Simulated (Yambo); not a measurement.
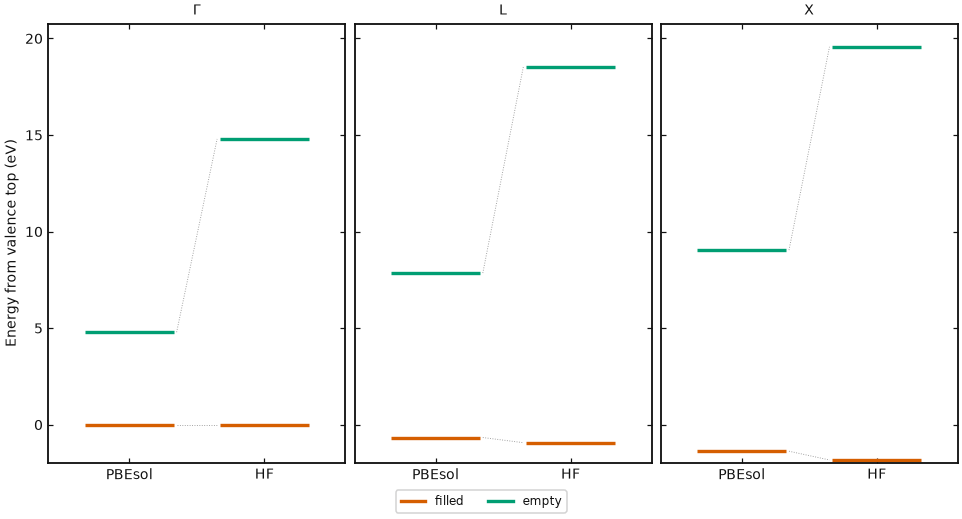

Levels at Γ, L and X in PBEsol and in HF, each set counted from its own valence top. Only the states that were corrected are drawn, so degenerate partners can be missing.

System: rocksalt MgO, space group Fm-3m, 2 atoms in the primitive cell; cubic a = 4.194 Å. Starting point: PBEsol, PseudoDojo 0.4.1 SR PBEsol standard, no spin polarisation, no spin-orbit coupling, 6×6×6 k mesh, 1143 eV cutoff, fixed occupations (Yambo 5.3.0). Many-body step: HF with cutoff of exchange and Vxc 84 Ry.

### What does HF do to the gap?

Over the k points that were corrected, the smallest gap goes from 4.79 eV in PBEsol (direct at Γ) to 14.80 eV in HF (direct at Γ), a change of +10.01 eV (+209 %).

### Is the correction a rigid shift of the empty levels?

Counted from the valence top, the lowest empty level moves by +10.01 eV at Γ, +10.67 eV at L and +10.53 eV at X; over the 16 points that were corrected the shifts run from +10.01 to +11.46 eV: a spread of 1.45 eV on a mean of 10.82 eV, so one scissor shift doesn't describe this level. Only two empty levels a point were corrected, so a higher one could drop under them. The top filled level also moves against the valence top, by −0.48 eV at (0.17, −0.50, −0.33).

| k point | PBEsol direct gap (eV) | HF direct gap (eV) |
| --- | --- | --- |
| Γ | 4.79 | 14.80 |
| L | 8.52 | 19.45 |
| X | 10.41 | 21.39 |

Hartree-Fock has no screening and overstates gaps by far. The k mesh is coarse (spacing up to 0.43 Å⁻¹), so the values aren't converged. The cell is a database's computed one.

Run time: the Yambo run behind this (2 atoms in its input) took 8.3 s of wall time on one thread of AMD EPYC 9R45 (Zen 5). The host was shared with other jobs, which can slow a run. The ground-state run before it isn't counted.
